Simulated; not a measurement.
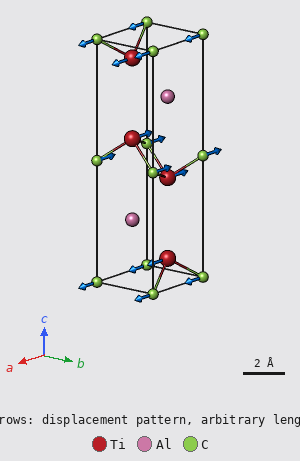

The lowest optical mode of a crystal of Ti2AlC, space group P6₃/mmc (No. 194), at the zone centre. The blue arrows give the relative displacements of the atoms. Style: ball-and-stick. Shown: the cell of the calculation, from a free direction. Only the shorter bonds are drawn.

Level of theory: DFT LDA, scalar-relativistic, plane waves, PAW.

Input
```yaml
crystal:
  lattice:
    - [3.0129827921, 0.0, 0.0]
    - [-1.506491396, 2.6093196391, 0.0]
    - [0.0, 0.0, 13.523601318]
  atoms:
    - { symbol: Ti, position: [0.3333333333, 0.6666666667, 0.0837060305] }
    - { symbol: Ti, position: [0.6666666667, 0.3333333333, 0.5837060305] }
    - { symbol: Ti, position: [0.6666666667, 0.3333333333, 0.9162939695] }
    - { symbol: Ti, position: [0.3333333333, 0.6666666667, 0.4162939695] }
    - { symbol: Al, position: [0.3333333333, 0.6666666667, 0.75] }
    - { symbol: Al, position: [0.6666666667, 0.3333333333, 0.25] }
    - { symbol: C, position: [0.0, 0.0, 0.0] }
    - { symbol: C, position: [0.0, 0.0, 0.5] }
basis:
  ecutwfc: 420
kpoints:
  mp_grid: { grid: [12, 12, 4] }
hamiltonian:
  xc: lda
scf:
  occupations: { method: fermi_dirac, width: 0.15 }
output:
  eigenvalues: true
phonons:
  method: dfpt
  eigenvectors: true
```

Launched with:
```bash
dft run input.yaml --threads 2 --pin off --max-ram 6144MiB --backend cpu --events-out ev --progress --plain --runs-dir out
```

The frequencies depend somewhat on the k-mesh and the smearing.

> Is this crystal at a minimum with respect to the drawn distortion?

Yes: this softest mode has a real frequency, and so have all others here. That speaks for this wave vector alone: the rest of the zone wasn't checked in this run. This is the E₂u mode (doubly degenerate; one member of the set is drawn) at 12.2 meV, the lowest optical level, silent by symmetry (neither infrared- nor Raman-active). The Al atoms stay at rest; all motion is along a; atoms of one kind move against one another, with no net shift of any sublattice; the kinetic energy is shared as Ti 89 %, C 11 %.

A run of the LDA phonon calculation behind this took 1.9 min on 2 threads of AMD EPYC 9R45 (Zen 5), with a peak memory of 2.6 GiB. The host was shared, so the time is rough. The program was a development build.
